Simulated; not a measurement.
Geometry relaxation of HfSeS (part 2 of 2)

Continued. System: HfSeS (3 atoms in the cell). Method: DFT PBE, scalar-relativistic, plane waves, PAW, no spin polarisation; cutoff 420 eV, 15×15×8 k-mesh, Gaussian smearing of 0.1 eV. The structure derives from a Materials Project entry. It belongs to a series of runs on one base structure; here: relaxed at 30 GPa.

Geometry of the input (Å; fractional positions):
```
3.4002  0.0000  0.0000
-1.7001  2.9447  0.0000
0.0000  0.0000  5.3075
Hf 0.6667  0.3333  0.9877
Se 0.0000  0.0000  0.2906
S  0.3333  0.6667  0.7217
```

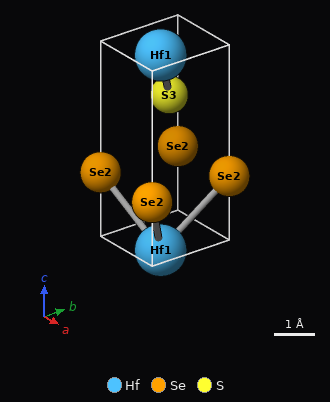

Figure 1. The geometry at step 2 of the log (ball-and-stick view of the cell of the calculation, seen slightly off an axis; atoms are numbered from 1 in the order of the input).

What the program printed, continued:
```
SCF iter   1: F=—  HF=-22095.351394 eV  |F-HF|=—  |Δ(HF+E_count)|=         —  Δρ=2.16e-3  dr2=2.58e-3  ethr=5.13e-6  ⟨swp⟩=2.0  Hψ=29589  notcnv=0
preconditioner: auto → Kerker (q_TF=auto, 2.702 Å⁻¹)  [metal: Δε(μ)=0.020 eV  Ē_g=16.265 eV  σ=0.100 eV  W_gap=0.11  n_scr=22 (ndim 8)  ℏωp=31.2 eV  f_vac=0.003  D(μ)=0.74/eV (n_scr^D=2)]
SCF iter   2: F=—  HF=-22095.350928 eV  |F-HF|=—  |Δ(HF+E_count)|=   4.66e-4  Δρ=1.22e-3  dr2=9.37e-4  ethr=5.13e-6  ⟨swp⟩=1.1  Hψ=5597  notcnv=0
SCF iter   3: F=—  HF=-22095.350737 eV  |F-HF|=—  |Δ(HF+E_count)|=   1.91e-4  Δρ=2.38e-4  dr2=4.81e-5  ethr=1.95e-6  ⟨swp⟩=2.0  Hψ=9989  notcnv=0
SCF iter   4: F=—  HF=-22095.350657 eV  |F-HF|=—  |Δ(HF+E_count)|=   8.02e-5  Δρ=1.73e-4  dr2=1.90e-5  ethr=1.00e-7  ⟨swp⟩=2.0  Hψ=10169  notcnv=0
SCF iter   5: F=—  HF=-22095.350652 eV  |F-HF|=—  |Δ(HF+E_count)|=   4.18e-6  Δρ=6.45e-5  dr2=5.43e-6  ethr=3.97e-8  ⟨swp⟩=2.0  Hψ=7061  notcnv=0
SCF iter   6: F=—  HF=-22095.350652 eV  |F-HF|=—  |Δ(HF+E_count)|=   2.17e-7  Δρ=2.15e-5  dr2=7.08e-7  ethr=1.13e-8  ⟨swp⟩=2.0  Hψ=9985  notcnv=0
SCF iter   7: F=-22095.350652 eV  HF=-22095.350652 eV  |F-HF|=4.30e-8  |Δ(HF+E_count)|=   1.87e-7  Δρ=1.09e-5  dr2=1.09e-7  ethr=6.25e-10  ⟨swp⟩=5.8  Hψ=23247  notcnv=0
SCF 4 converged in 7 iterations: F = -22095.350652 eV  dr2 = 1.09e-7
relax step   4: F+E_penalty+E_count = -22095.35065193 eV  Δ(F+E_penalty+E_count) = +5.377e-2 eV  max|allowed force component| = 6.079e-2 eV/Å  Δτ_max = 0.0102 Å  P = +29.934 GPa  Ω = 50.922 Å³  energy of the carried Pulay correction = +5.771e-4 eV  (7 SCF iters, dr2 threshold 3.00e-7 eV, accepted)
Crystal: 3 atoms, lattice volume = 50.884 Å³
iter 1 solved again at ethr=4.66e-7 eV; its pass at ethr=3.10e-3 eV (dr2=2.24e-4 eV) is discarded
SCF iter   1: F=—  HF=-22095.344099 eV  |F-HF|=—  |Δ(HF+E_count)|=         —  Δρ=5.36e-4  dr2=2.14e-4  ethr=4.66e-7  ⟨swp⟩=2.1  Hψ=26260  notcnv=0
preconditioner: auto → Kerker (q_TF=auto, 2.702 Å⁻¹)  [metal: Δε(μ)=0.017 eV  Ē_g=16.261 eV  σ=0.100 eV  W_gap=0.10  n_scr=22 (ndim 8)  ℏωp=31.2 eV  f_vac=0.003  D(μ)=0.75/eV (n_scr^D=2)]
SCF iter   2: F=—  HF=-22095.343991 eV  |F-HF|=—  |Δ(HF+E_count)|=   1.07e-4  Δρ=2.62e-4  dr2=5.00e-5  ethr=4.46e-7  ⟨swp⟩=1.1  Hψ=5598  notcnv=0
SCF iter   3: F=—  HF=-22095.343981 eV  |F-HF|=—  |Δ(HF+E_count)|=   1.02e-5  Δρ=6.89e-5  dr2=6.07e-6  ethr=1.04e-7  ⟨swp⟩=2.0  Hψ=9928  notcnv=0
SCF iter   4: F=—  HF=-22095.343978 eV  |F-HF|=—  |Δ(HF+E_count)|=   2.75e-6  Δρ=3.41e-5  dr2=1.29e-6  ethr=1.26e-8  ⟨swp⟩=2.0  Hψ=9289  notcnv=0
SCF iter   5: F=-22095.343978 eV  HF=-22095.343978 eV  |F-HF|=1.81e-7  |Δ(HF+E_count)|=   5.66e-8  Δρ=1.60e-5  dr2=2.12e-7  ethr=4.81e-10  ⟨swp⟩=3.2  Hψ=25713  notcnv=0
SCF 5 converged in 5 iterations: F = -22095.343978 eV  dr2 = 2.12e-7
relax step   5: F+E_penalty+E_count = -22095.34397823 eV  Δ(F+E_penalty+E_count) = +6.674e-3 eV  max|allowed force component| = 1.880e-2 eV/Å  Δτ_max = 0.0029 Å  P = +30.167 GPa  Ω = 50.884 Å³  energy of the carried Pulay correction = +5.870e-4 eV  (5 SCF iters, dr2 threshold 2.31e-7 eV, accepted)
Crystal: 3 atoms, lattice volume = 50.933 Å³
iter 1 solved again at ethr=2.41e-7 eV; its pass at ethr=3.10e-3 eV (dr2=1.16e-4 eV) is discarded
SCF iter   1: F=—  HF=-22095.353243 eV  |F-HF|=—  |Δ(HF+E_count)|=         —  Δρ=2.38e-4  dr2=1.14e-4  ethr=2.41e-7  ⟨swp⟩=1.0  Hψ=21149  notcnv=0
preconditioner: auto → Kerker (q_TF=auto, 2.701 Å⁻¹)  [metal: Δε(μ)=0.021 eV  Ē_g=16.257 eV  σ=0.100 eV  W_gap=0.12  n_scr=22 (ndim 8)  ℏωp=31.2 eV  f_vac=0.003  D(μ)=0.74/eV (n_scr^D=2)]
SCF iter   2: F=—  HF=-22095.353231 eV  |F-HF|=—  |Δ(HF+E_count)|=   1.13e-5  Δρ=1.09e-4  dr2=2.91e-5  ethr=2.37e-7  ⟨swp⟩=1.0  Hψ=5574  notcnv=0
SCF iter   3: F=—  HF=-22095.353156 eV  |F-HF|=—  |Δ(HF+E_count)|=   7.58e-5  Δρ=4.84e-5  dr2=3.68e-6  ethr=6.07e-8  ⟨swp⟩=2.0  Hψ=7936  notcnv=0
SCF iter   4: F=—  HF=-22095.353154 eV  |F-HF|=—  |Δ(HF+E_count)|=   1.85e-6  Δρ=2.86e-5  dr2=8.19e-7  ethr=7.66e-9  ⟨swp⟩=2.0  Hψ=9180  notcnv=0
SCF iter   5: F=—  HF=-22095.353154 eV  |F-HF|=—  |Δ(HF+E_count)|=   9.29e-8  Δρ=1.07e-5  dr2=8.00e-8  ethr=1.71e-9  ⟨swp⟩=2.0  Hψ=10180  notcnv=0
SCF iter   6: F=-22095.353154 eV  HF=-22095.353154 eV  |F-HF|=2.94e-9  |Δ(HF+E_count)|=   1.11e-8  Δρ=3.43e-6  dr2=9.33e-9  ethr=1.66e-10  ⟨swp⟩=4.8  Hψ=20587  notcnv=0
SCF 6 converged in 6 iterations: F = -22095.353154 eV  dr2 = 9.33e-9
relax step   6: F+E_penalty+E_count = -22095.35315369 eV  Δ(F+E_penalty+E_count) = -9.175e-3 eV  max|allowed force component| = 2.921e-3 eV/Å  Δτ_max = 0.0004 Å  P = +29.962 GPa  Ω = 50.933 Å³  energy of the carried Pulay correction = +5.740e-4 eV  (6 SCF iters, dr2 threshold 7.96e-8 eV, accepted)
Initial wavefunctions: pseudopotential atomic-orbital guess (no wavefunctions were taken with the density)
iter 1 solved again at ethr=1.20e-7 eV; its pass at ethr=3.10e-3 eV (dr2=5.74e-5 eV) is discarded
SCF iter   1: F=—  HF=-22095.352722 eV  |F-HF|=—  |Δ(HF+E_count)|=         —  Δρ=4.63e-5  dr2=1.58e-7  ethr=1.20e-7  ⟨swp⟩=3.1  Hψ=37224  notcnv=0
preconditioner: auto → Kerker (q_TF=auto, 2.701 Å⁻¹)  [metal: Δε(μ)=0.019 eV  Ē_g=16.258 eV  σ=0.100 eV  W_gap=0.11  n_scr=22 (ndim 8)  ℏωp=31.2 eV  f_vac=0.003  D(μ)=0.74/eV (n_scr^D=2)]
SCF iter   2: F=—  HF=-22095.352655 eV  |F-HF|=—  |Δ(HF+E_count)|=   6.71e-5  Δρ=3.38e-5  dr2=3.32e-7  ethr=3.30e-10  ⟨swp⟩=3.0  Hψ=11955  notcnv=0
SCF iter   3: F=—  HF=-22095.352655 eV  |F-HF|=—  |Δ(HF+E_count)|=   2.15e-8  Δρ=1.87e-5  dr2=7.19e-8  ethr=3.30e-10  ⟨swp⟩=2.0  Hψ=9297  notcnv=0
SCF iter   4: F=—  HF=-22095.352655 eV  |F-HF|=—  |Δ(HF+E_count)|=   2.78e-8  Δρ=4.54e-6  dr2=7.80e-9  ethr=1.50e-10  ⟨swp⟩=2.1  Hψ=8277  notcnv=0
SCF iter   5: F=—  HF=-22095.352655 eV  |F-HF|=—  |Δ(HF+E_count)|=  8.51e-10  Δρ=1.11e-6  dr2=1.01e-9  ethr=1.63e-11  ⟨swp⟩=2.0  Hψ=10176  notcnv=0
SCF iter   6: F=—  HF=-22095.352655 eV  |F-HF|=—  |Δ(HF+E_count)|=  3.57e-10  Δρ=4.49e-7  dr2=1.96e-10  ethr=2.11e-12  ⟨swp⟩=2.0  Hψ=10175  notcnv=0
SCF iter   7: F=-22095.352655 eV  HF=-22095.352655 eV  |F-HF|=3.64e-12  |Δ(HF+E_count)|=  1.82e-11  Δρ=1.55e-7  dr2=3.05e-11  ethr=1.00e-12  ⟨swp⟩=5.0  Hψ=23357  notcnv=0
SCF 7 converged in 7 iterations: F = -22095.352655 eV  dr2 = 3.05e-11
relax step   7: F+E_penalty+E_count = -22095.35265516 eV  Δ(F+E_penalty+E_count) = +4.985e-4 eV  max|allowed force component| = 2.599e-3 eV/Å  Δτ_max = 0.0000 Å  P = +29.958 GPa  Ω = 50.933 Å³  stress off target by 5.00e-2 GPa  SCF on the basis re-selected at this cell (its energy is not comparable with the rows above)  (7 SCF iters)
basis re-selected at this cell: Δ(F+E_penalty+E_count) = +4.985e-4 eV, ΔP = -0.005 GPa vs the last step (what re-selecting the basis moved, of the pressure what is left beyond the Pulay correction that the steps carried, after the strain that the cell walked since its last selection, with what the two solves' SCF thresholds leave and, on support functions, any second-order correction that the steps lacked; it is no measure of the basis error at this ecutwfc). This SCF's stress stands 5.00e-2 GPa from its target on what of the cell is left free (relax.cell.stress_tol is 8.00e-2 GPa) and its largest allowed force component is 2.60e-3 eV/Å (relax.f_tol is 8.00e-3 eV/Å): within both
SCF converged after 7 iterations
Free energy (F): -22095.352655 eV
Harris-Foulkes:  -22095.352655 eV  (|F-HF|=3.64e-12)
Internal energy: -22095.348944 eV  (E = F + TS)
E sigma→0 (E₀):  -22095.350800 eV
Entropy (-TS):   -0.003711 eV (-1.237 meV/atom)
Fermi energy:    16.266764 eV
--- Per-component energies (eV) ---
  E_band       = -256.884311
  E_kinetic    = 663.646055
  E_local      = -8367.579286  (includes V_loc(G=0)·N_el)
  E_nonlocal   = -1810.236999
  E_hartree    = 4041.470570
  E_xc         = -507.752167
  E_vxc        = -460.466915  (∫ρ·V_xc dr)
  E_paw        = -9440.319342  (= ΣΔE_a)
  E_vpaw       = 1634.812066  (= ΣTr[D̂ρ^β])
  E_aug_tail   = -0.000609  (compensation charges beyond the density's cutoff)
  E_ewald      = -6674.577166
  E_smearing   = -0.003711  (= −TS)
  E_closure    = 0.000000  (closes the sum)
  Σ components = -22095.352655   (vs F -22095.352655, Δ=0.00e0)
--- Forces (eV/Å), atoms counted from 1 ---
  atom   1  Hf     0.00000000     0.00000000    -0.00249888
  atom   2  Se     0.00000000    -0.00000000    -0.00010168
  atom   3  S      0.00000000     0.00000000     0.00259875
  max |Σ_I F_I| component: 1.81e-6 eV/Å
--- Stress (GPa, compression-positive) ---
       29.961407       0.000000       0.000000
        0.000000      29.961407       0.000000
        0.000000       0.000000      29.950048
  P = ⅓ Tr σ = 29.9576 GPa (299.576 kbar)
--- Band table (eV; the first three rows and the last of 192) ---
  k-point 0: bands = ["-45.4364", "-31.1531", "-31.1529", "-31.1529", "-31.1269", "-31.1269", "-14.3202", "-14.0504", "-14.0504", "0.7201", "3.8353", "4.6228", "4.6303", "4.6303", "4.6664", "4.6664", "4.6720", "4.8135", "8.9817", "13.2848", "13.2848", "16.8107", "16.8107", "17.0570", "17.5088", "18.1383", "18.1383", "20.4744", "20.4744"]
  k-point 1: bands = ["-45.4364", "-31.1531", "-31.1529", "-31.1529", "-31.1269", "-31.1269", "-14.3208", "-14.0504", "-14.0504", "0.8013", "3.6733", "4.6218", "4.6302", "4.6302", "4.6665", "4.6665", "4.6720", "4.7553", "9.2870", "13.3175", "13.3175", "16.1856", "16.6598", "16.6598", "18.0588", "18.1043", "18.1043", "20.7295", "20.7295"]
  k-point 2: bands = ["-45.4364", "-31.1531", "-31.1529", "-31.1529", "-31.1269", "-31.1269", "-14.3223", "-14.0504", "-14.0504", "1.0382", "3.2280", "4.6177", "4.6300", "4.6300", "4.6666", "4.6666", "4.6720", "4.6789", "10.0670", "13.4027", "13.4027", "14.9593", "16.3329", "16.3329", "18.0251", "18.0251", "18.4306", "21.3523", "21.3523"]
  k-point 191: bands = ["-45.4100", "-31.1539", "-31.1534", "-31.1510", "-31.1248", "-31.1247", "-14.3886", "-14.3792", "-14.1931", "3.3811", "3.5453", "4.6145", "4.6489", "4.6505", "4.6508", "4.6663", "4.7243", "4.7366", "10.7808", "10.7888", "11.6969", "12.0498", "13.8700", "13.8816", "18.5928", "18.6366", "19.6115", "23.8784", "24.2447"]
--- Relaxed structure (6 steps of the walk, 5 accepted, 1 SCFs on fresh bases) ---
  F+E_penalty+E_count = -22095.35265516 eV   max|allowed force component| = 2.599e-3 eV/Å   (the final SCF, on the basis selected at the relaxed cell)
  cell:  # Å, volume = 50.9334 Å³
    - [3.331247509225921, 9.403124995501491e-33, -8.201252240808091e-18]
    - [-1.6656237546129604, 2.8849449692832834, 4.100626120404042e-18]
    - [-1.280151802948109e-17, 1.4500507586202514e-33, 5.299780196812955]
  atoms:
    - { symbol: Hf, position: [0.6666666666666665, 0.33333333333333326, 0.9883196307265899] }
    - { symbol: Se, position: [2.605257000883551e-18, 4.396609721837991e-34, 0.30563284890673775] }
    - { symbol: S, position: [0.33333333333333326, 0.6666666666666665, 0.7060475203666727] }
```

Trajectory as extended XYZ (Å, eV, eV/Å), 7 frames, from step=1 to step=7:
```
3
Lattice="3.4002 0.0000 0.0000 -1.7001 2.9447 0.0000 0.0000 0.0000 5.3075" Properties=species:S:1:pos:R:3:forces:R:3 step=1 energy=-22095.66311 pressure_GPa=28.89
Hf    1.7001    0.9816    5.2421    0.0000   0.0000  -0.0194
Se    0.0000    0.0000    1.5423    0.0000   0.0000   1.1003
S     0.0000    1.9631    3.8305    0.0000   0.0000  -1.0808
3
Lattice="3.2867 0.0000 0.0000 -1.6433 2.8463 0.0000 0.0000 0.0000 5.1172" Properties=species:S:1:pos:R:3:forces:R:3 step=2 energy=-22094.53051 pressure_GPa=36.10 accepted=F
Hf    1.6433    0.9488    5.0447    0.0000   0.0000   0.5816
Se    0.0000    0.0000    1.6759    0.0000   0.0000  -2.0713
S     0.0000    1.8976    3.5138    0.0000   0.0000   1.4898
3
Lattice="3.3191 0.0000 0.0000 -1.6595 2.8744 0.0000 0.0000 0.0000 5.3714" Properties=species:S:1:pos:R:3:forces:R:3 step=3 energy=-22095.40443 pressure_GPa=28.78
Hf    1.6595    0.9581    5.3102    0.0000   0.0000  -0.0635
Se    0.0000    0.0000    1.6341    0.0000   0.0000   0.0723
S     0.0000    1.9163    3.7985    0.0000   0.0000  -0.0088
3
Lattice="3.3350 0.0000 0.0000 -1.6675 2.8882 0.0000 0.0000 0.0000 5.2865" Properties=species:S:1:pos:R:3:forces:R:3 step=4 energy=-22095.35065 pressure_GPa=29.93
Hf    1.6675    0.9627    5.2238    0.0000   0.0000   0.0334
Se    0.0000    0.0000    1.6184    0.0000   0.0000  -0.0605
S     0.0000    1.9255    3.7308    0.0000   0.0000   0.0279
3
Lattice="3.3297 0.0000 0.0000 -1.6649 2.8836 0.0000 0.0000 0.0000 5.2995" Properties=species:S:1:pos:R:3:forces:R:3 step=5 energy=-22095.34398 pressure_GPa=30.17
Hf    1.6649    0.9612    5.2374    0.0000   0.0000   0.0054
Se    0.0000    0.0000    1.6196    0.0000   0.0000   0.0130
S     0.0000    1.9224    3.7421    0.0000   0.0000  -0.0190
3
Lattice="3.3312 0.0000 0.0000 -1.6656 2.8849 0.0000 0.0000 0.0000 5.2998" Properties=species:S:1:pos:R:3:forces:R:3 step=6 energy=-22095.35315 pressure_GPa=29.96
Hf    1.6656    0.9616    5.2379    0.0000   0.0000  -0.0024
Se    0.0000    0.0000    1.6198    0.0000   0.0000  -0.0005
S     0.0000    1.9233    3.7419    0.0000   0.0000   0.0029
3
Lattice="3.3312 0.0000 0.0000 -1.6656 2.8849 0.0000 0.0000 0.0000 5.2998" Properties=species:S:1:pos:R:3:forces:R:3 step=7 energy=-22095.35265 pressure_GPa=29.96
Hf    1.6656    0.9616    5.2379    0.0000   0.0000  -0.0025
Se    0.0000    0.0000    1.6198    0.0000   0.0000  -0.0001
S     0.0000    1.9233    3.7419    0.0000   0.0000   0.0026
```

Results in brief:

- outcome: converged
- space group (tolerance 0.01 Å): P3m1 (156)
- electrons treated: 48
- free energy: −22095.3527 eV
- Fermi energy: 16.267 eV
- gap on the k-point mesh: none (metallic)
- pressure: 29.96 GPa
- final volume: 50.93 Å³
- largest force (length of the vector) at the end: 0.003 eV/Å
- final cell: a = 3.331 Å, b = 3.331 Å, c = 5.300 Å, α = 90.00°, β = 90.00°, γ = 120.00°
- hardware: 1 thread of an x86-64 CPU, shared host
- wall time: 2 min
- peak memory: 0.58 GiB

Remarks:

Spin–orbit coupling is left out, which matters for Hf. The cell was relaxed to the target pressure of the input; what is minimised is then the enthalpy E + pV.
